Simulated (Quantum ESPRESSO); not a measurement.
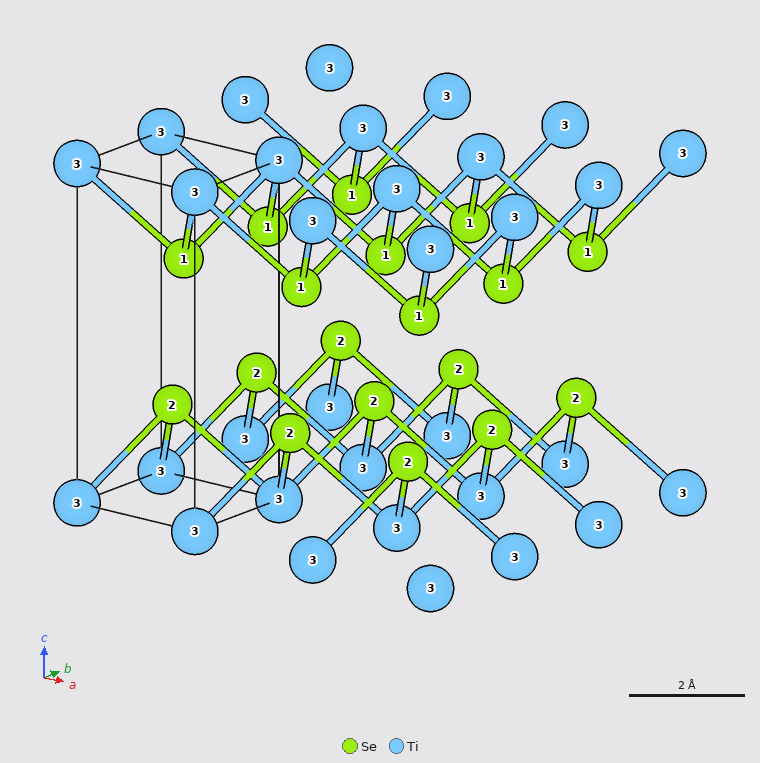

Figure 1. The input geometry (ball-and-stick view of the cell of the calculation, repeated 3 × 3 × 1, seen slightly off an axis; atoms are numbered from 1 in the order of the input).

**Run report: TiSe$_{2}$, relaxation of cell and atoms (part 1 of 2)**

The run: relaxation of cell and atoms of TiSe$_{2}$ (3 atoms in the cell). Method and program: Kohn-Sham DFT of a periodic cell, rev-vdW-DF2, PseudoDojo 0.4.1 SR PBE standard, no spin polarisation (Quantum ESPRESSO 7.5).

The structure derives from an entry of the Crystallography Open Database.

### Input
```
&CONTROL
  calculation = 'vc-relax'
  prefix = 'pwscf'
  outdir = './tmp'
  pseudo_dir = './pseudo'
  tprnfor = .true.
  tstress = .true.
  disk_io = 'low'
  nstep = 40
  forc_conv_thr = 0.0004
  etot_conv_thr = 1d-05
/
&SYSTEM
  ibrav = 0
  A = 3.536
  nat = 3
  ntyp = 2
  ecutwfc = 86
  nbnd = 31
  input_dft = 'vdw-df2-b86r'
  occupations = 'smearing'
  smearing = 'fd'
  degauss = 0.00367493
/
&ELECTRONS
  conv_thr = 6d-10
  electron_maxstep = 120
  mixing_beta = 0.5
/
&IONS
  ion_dynamics = 'bfgs'
/
&CELL
  cell_dynamics = 'bfgs'
  press = 0
  press_conv_thr = 0.3
/
ATOMIC_SPECIES
Se    78.9710 Se.upf
Ti    47.8670 Ti.upf
CELL_PARAMETERS alat
   1.0000000000    0.0000000000    0.0000000000
  -0.5000000000    0.8660254038    0.0000000000
   0.0000000000    0.0000000000    1.6979638009
ATOMIC_POSITIONS alat
Se     0.5000000000    0.2886751346    1.2646434389
Se    -0.0000000001    0.5773502692    0.4333203620
Ti     0.0000000000    0.0000000000    0.0000000000
K_POINTS automatic
5 5 3 0 0 0
```

Run as:
```bash
OMP_NUM_THREADS=1 pw.x -in pw.in > pw.out
```

### Output
```
This program is part of the open-source Quantum ESPRESSO suite
     for quantum simulation of materials; please cite
         "P. Giannozzi et al., J. Phys.:Condens. Matter 21 395502 (2009);
         "P. Giannozzi et al., J. Phys.:Condens. Matter 29 465901 (2017);
         "P. Giannozzi et al., J. Chem. Phys. 152 154105 (2020);
          URL
     in publications or presentations arising from this work. More details at

     IMPORTANT: XC functional enforced from input :
     Exchange-correlation= VDW-DF2-B86R
                           (   1   4  26   0   2   0   0)
     Any further DFT definition will be discarded
     Please, verify this is what you really want

     Message from routine setup:
     using ibrav=0 with symmetry is DISCOURAGED, use correct ibrav instead

     G-vector sticks info
     --------------------
     sticks:   dense  smooth     PW     G-vecs:    dense   smooth      PW
     Sum        1057    1057    301                47203    47203    7163

     Using Slab Decomposition

     bravais-lattice index     =            0
     lattice parameter (alat)  =       6.6821  a.u.
     unit-cell volume          =     438.7250 (a.u.)^3
     number of atoms/cell      =            3
     number of atomic types    =            2
     number of electrons       =        44.00
     number of Kohn-Sham states=           31
     kinetic-energy cutoff     =      86.0000  Ry
     charge density cutoff     =     344.0000  Ry
     scf convergence threshold =      6.0E-10
     mixing beta               =       0.5000
     number of iterations used =            8  plain     mixing
     energy convergence thresh.=      1.0E-05
     force convergence thresh. =      4.0E-04
     press convergence thresh. =      3.0E-01
     Exchange-correlation= VDW-DF2-B86R
                           (   1   4  26   0   2   0   0)
     nstep                     =           40

     celldm(1)=   6.682072  celldm(2)=   0.000000  celldm(3)=   0.000000
     celldm(4)=   0.000000  celldm(5)=   0.000000  celldm(6)=   0.000000

     crystal axes: (cart. coord. in units of alat)
               a(1) = (   1.000000   0.000000   0.000000 )
               a(2) = (  -0.500000   0.866025   0.000000 )
               a(3) = (   0.000000   0.000000   1.697964 )

     reciprocal axes: (cart. coord. in units 2 pi/alat)
               b(1) = (  1.000000  0.577350 -0.000000 )
               b(2) = (  0.000000  1.154701  0.000000 )
               b(3) = (  0.000000 -0.000000  0.588941 )

     PseudoPot. # 1 for Se read from file:
     Se.upf
     Pseudo is Norm-conserving + core correction, Zval = 16.0
     Generated using ONCVPSP code by D. R. Hamann
     Using radial grid of 1214 points,  6 beta functions with:
                l(1) =   0
                l(2) =   0
                l(3) =   1
                l(4) =   1
                l(5) =   2
                l(6) =   2

     PseudoPot. # 2 for Ti read from file:
     Ti.upf
     Pseudo is Norm-conserving + core correction, Zval = 12.0
     Generated using ONCVPSP code by D. R. Hamann
     Using radial grid of 1586 points,  6 beta functions with:
                l(1) =   0
                l(2) =   0
                l(3) =   1
                l(4) =   1
                l(5) =   2
                l(6) =   2

     atomic species   valence    mass     pseudopotential
     Se               16.00    78.97100     Se( 1.00)
     Ti               12.00    47.86700     Ti( 1.00)

     12 Sym. Ops., with inversion, found

   Cartesian axes

     site n.     atom                  positions (alat units)
         1        Se     tau(   1) = (   0.5000000   0.2886751   1.2646434  )
         2        Se     tau(   2) = (  -0.0000000   0.5773503   0.4333204  )
         3        Ti     tau(   3) = (   0.0000000   0.0000000   0.0000000  )

     number of k points=    12  Fermi-Dirac smearing, width (Ry)=  0.0037
                       cart. coord. in units 2pi/alat
        k(    1) = (   0.0000000   0.0000000   0.0000000), wk =   0.0266667
        k(    2) = (   0.0000000   0.0000000   0.1963136), wk =   0.0533333
        k(    3) = (   0.0000000   0.2309401   0.0000000), wk =   0.1600000
        k(    4) = (   0.0000000   0.2309401   0.1963136), wk =   0.1600000
        k(    5) = (   0.0000000   0.4618802   0.0000000), wk =   0.1600000
        k(    6) = (   0.0000000   0.4618802   0.1963136), wk =   0.1600000
        k(    7) = (   0.2000000   0.3464102   0.0000000), wk =   0.1600000
        k(    8) = (   0.2000000   0.3464102   0.1963136), wk =   0.3200000
        k(    9) = (   0.2000000   0.5773503   0.0000000), wk =   0.1600000
        k(   10) = (   0.2000000   0.5773503   0.1963136), wk =   0.3200000
        k(   11) = (   0.0000000   0.2309401  -0.1963136), wk =   0.1600000
        k(   12) = (   0.0000000   0.4618802  -0.1963136), wk =   0.1600000

     Dense  grid:    47203 G-vectors     FFT dimensions: (  40,  40,  72)

     Initial potential from superposition of free atoms

     starting charge      43.9983, renormalised to      44.0000

     %%%%%%%%%%%%%%%%%%%%%%%%%%%%%%%%%%%%%%%%%%%%%%%%%%%%%%%%%%%%%%%%%%%%%%%%
     %                                                                      %
     % You are using vdW-DF, which was implemented by the Thonhauser group. %
     % Please cite the following two papers that made this development      %
     % possible and the two reviews that describe the various versions:     %
     %                                                                      %
     %   T. Thonhauser et al., PRL 115, 136402 (2015).                      %
     %   T. Thonhauser et al., PRB 76, 125112 (2007).                       %
     %   K. Berland et al., Rep. Prog. Phys. 78, 066501 (2015).             %
     %   D.C. Langreth et al., J. Phys.: Condens. Matter 21, 084203 (2009). %
     %                                                                      %
     % If you are calculating stress with vdW-DF, please also cite:         %
     %                                                                      %
     %   R. Sabatini et al., J. Phys.: Condens. Matter 24, 424209 (2012).   %
     %                                                                      %
     %%%%%%%%%%%%%%%%%%%%%%%%%%%%%%%%%%%%%%%%%%%%%%%%%%%%%%%%%%%%%%%%%%%%%%%%

     %%%%%%%%%%%%%%%%%%%%%%%%%%%%%%%%%%%%%%%%%%%%%%%%%%%%%%%%%%%%%%%%%%%%%%%%
     %                                                                      %
     %  vdW-DF NEWS:                                                        %
     %                                                                      %
     %  * vdW-DF3 is now available. DOI: 10.1021/acs.jctc.0c00471           %
     %    use with input_dft = 'vdW-DF3-opt1' or 'vdW-DF3-opt2'             %
     %                                                                      %
     %  * Unscreened and range-separated hybrid vdW-DF-cx functionals       %
     %    DOI: 10.1063/1.4986522 and 10.1088/1361-648X/ac2ad2               %
     %    use with input_dft = 'vdW-DF-cx0'    and 'vdW-DF-ahcx'            %
     %  * Unscreened and range-separated hybrid vdW-DF2-b86r functionals    %
     %    DOI: 10.1063/1.4986522 and DOI: 10.1103/PhysRevX.12.041003        %
     %    use with input_dft = 'vdW-DF2-br0' and 'vdW-DF2-ahbr'             %
     %                                                                      %
     %%%%%%%%%%%%%%%%%%%%%%%%%%%%%%%%%%%%%%%%%%%%%%%%%%%%%%%%%%%%%%%%%%%%%%%%

     Starting wfcs are   28 randomized atomic wfcs +    3 random wfcs

     Self-consistent Calculation

     iteration #  1     ecut=    86.00 Ry     beta= 0.50
     Davidson diagonalization with overlap
     ethr =  1.00E-02,  avg # of iterations =  6.2

     Threshold (ethr) on eigenvalues was too large:
     Diagonalizing with lowered threshold

     Davidson diagonalization with overlap
     ethr =  4.03E-04,  avg # of iterations =  2.2

     total energy              =    -603.43435876 Ry
     estimated scf accuracy    <       0.18037378 Ry

     iteration #  2     ecut=    86.00 Ry     beta= 0.50
     Davidson diagonalization with overlap
     ethr =  4.10E-04,  avg # of iterations =  2.3

     total energy              =    -603.33003815 Ry
     estimated scf accuracy    <       1.30938675 Ry

     iteration #  3     ecut=    86.00 Ry     beta= 0.50
     Davidson diagonalization with overlap
     ethr =  4.10E-04,  avg # of iterations =  2.8

     total energy              =    -603.49520789 Ry
     estimated scf accuracy    <       0.08222673 Ry

     iteration #  4     ecut=    86.00 Ry     beta= 0.50
     Davidson diagonalization with overlap
     ethr =  1.87E-04,  avg # of iterations =  1.2

     total energy              =    -603.50002212 Ry
     estimated scf accuracy    <       0.00412737 Ry

     iteration #  5     ecut=    86.00 Ry     beta= 0.50
     Davidson diagonalization with overlap
     ethr =  9.38E-06,  avg # of iterations =  6.4

     total energy              =    -603.50053094 Ry
     estimated scf accuracy    <       0.00010840 Ry

     iteration #  6     ecut=    86.00 Ry     beta= 0.50
     Davidson diagonalization with overlap
     ethr =  2.46E-07,  avg # of iterations =  2.0

     total energy              =    -603.50054328 Ry
     estimated scf accuracy    <       0.00001442 Ry

     iteration #  7     ecut=    86.00 Ry     beta= 0.50
     Davidson diagonalization with overlap
     ethr =  3.28E-08,  avg # of iterations =  1.5

     total energy              =    -603.50054507 Ry
     estimated scf accuracy    <       0.00000057 Ry

     iteration #  8     ecut=    86.00 Ry     beta= 0.50
     Davidson diagonalization with overlap
     ethr =  1.29E-09,  avg # of iterations =  2.3

     total energy              =    -603.50054517 Ry
     estimated scf accuracy    <       0.00000003 Ry

     iteration #  9     ecut=    86.00 Ry     beta= 0.50
     Davidson diagonalization with overlap
     ethr =  6.59E-11,  avg # of iterations =  3.1

     total energy              =    -603.50054517 Ry
     estimated scf accuracy    <          1.9E-09 Ry

     iteration # 10     ecut=    86.00 Ry     beta= 0.50
     Davidson diagonalization with overlap
     ethr =  4.34E-12,  avg # of iterations =  2.5

     End of self-consistent calculation

          k = 0.0000 0.0000 0.0000 (  5829 PWs)   bands (ev):

   -47.6374 -37.0777 -37.0777 -37.0774 -37.0774 -37.0581 -37.0581 -37.0574
   -37.0574 -37.0466 -37.0461 -23.8932 -23.8749 -23.8749  -4.0870  -2.6824
     4.6094   7.5958   7.5958  10.0780  10.3430  10.3430  10.3959  10.3959
    10.5925  13.2220  13.2220  15.6880  15.7443  19.4185  19.4185

          k = 0.0000 0.0000 0.1963 (  5890 PWs)   bands (ev):

   -47.6374 -37.0778 -37.0778 -37.0773 -37.0773 -37.0579 -37.0579 -37.0576
   -37.0576 -37.0465 -37.0462 -23.8933 -23.8749 -23.8749  -3.8474  -3.0514
     5.5559   7.6372   7.6372   8.1418  10.1774  10.1774  10.3865  10.3865
    11.1147  13.4610  13.4610  16.0096  17.0906  19.4064  19.4065

          k = 0.0000 0.2309 0.0000 (  5923 PWs)   bands (ev):

   -47.6349 -37.0775 -37.0774 -37.0771 -37.0768 -37.0583 -37.0583 -37.0574
   -37.0573 -37.0462 -37.0458 -23.9060 -23.8861 -23.8818  -3.6818  -2.5572
     5.1649   6.8257   7.6851   7.7883   9.1424   9.5658  10.3371  11.1911
    11.2349  12.9341  13.1888  17.1041  17.4586  19.0517  19.4165

          k = 0.0000 0.2309 0.1963 (  5901 PWs)   bands (ev):

   -47.6349 -37.0775 -37.0774 -37.0771 -37.0768 -37.0581 -37.0580 -37.0577
   -37.0575 -37.0461 -37.0459 -23.9060 -23.8861 -23.8818  -3.4776  -2.8412
     5.7254   6.7318   7.6389   7.6447   9.0027   9.2165  10.3695  11.3282
    11.7846  12.4051  12.9503  16.9694  17.6207  18.5644  19.8718

          k = 0.0000 0.4619 0.0000 (  5913 PWs)   bands (ev):

   -47.6310 -37.0776 -37.0770 -37.0762 -37.0759 -37.0585 -37.0583 -37.0578
   -37.0572 -37.0456 -37.0454 -23.9559 -23.8931 -23.8746  -2.8131  -2.4035
     5.1516   6.2709   6.5261   7.6576   7.9031   8.5617  10.0819  11.2844
    11.6325  13.2048  13.4897  16.4666  16.8251  17.5416  19.2960

          k = 0.0000 0.4619 0.1963 (  5914 PWs)   bands (ev):

   -47.6310 -37.0776 -37.0770 -37.0761 -37.0760 -37.0583 -37.0582 -37.0579
   -37.0575 -37.0455 -37.0454 -23.9559 -23.8930 -23.8746  -2.7977  -2.4079
     4.9874   5.6033   7.0947   7.4823   8.8003   8.8752   9.8706  11.3092
    11.7482  12.9866  13.0595  15.5459  16.1112  18.3570  19.1749

          k = 0.2000 0.3464 0.0000 (  5908 PWs)   bands (ev):

   -47.6318 -37.0774 -37.0769 -37.0764 -37.0763 -37.0585 -37.0583 -37.0576
   -37.0573 -37.0457 -37.0455 -23.9381 -23.8994 -23.8767  -3.0362  -2.3994
     6.1190   6.1710   6.2555   7.3441   7.7346   8.6767  10.6230  11.4812
    11.5237  12.3570  13.5264  17.1661  18.4331  18.8390  19.0654

          k = 0.2000 0.3464 0.1963 (  5904 PWs)   bands (ev):

   -47.6318 -37.0774 -37.0769 -37.0765 -37.0762 -37.0584 -37.0580 -37.0578
   -37.0575 -37.0457 -37.0455 -23.9381 -23.8994 -23.8767  -2.8895  -2.5683
     5.6566   5.9292   7.2520   7.4677   7.7426   8.4996  10.6988  11.1406
    11.6135  12.5244  13.2227  17.1888  17.6690  18.6021  19.5042

          k = 0.2000 0.5774 0.0000 (  5910 PWs)   bands (ev):

   -47.6298 -37.0772 -37.0767 -37.0761 -37.0761 -37.0584 -37.0581 -37.0581
   -37.0574 -37.0454 -37.0453 -23.9533 -23.9145 -23.8711  -2.4497  -2.3956
     5.1709   6.0974   6.8431   7.1425   7.3727   7.7061  10.8944  11.3874
    11.5771  12.6028  12.9018  16.1112  18.1937  18.7074  19.4063

          k = 0.2000 0.5774 0.1963 (  5926 PWs)   bands (ev):
```

Cost: the rev-vdW-DF2 cell relaxation behind this (3 atoms in its input) took 4.7 min on one thread of AMD EPYC 9R14 (Zen 4). The host was shared, so the time is rough.
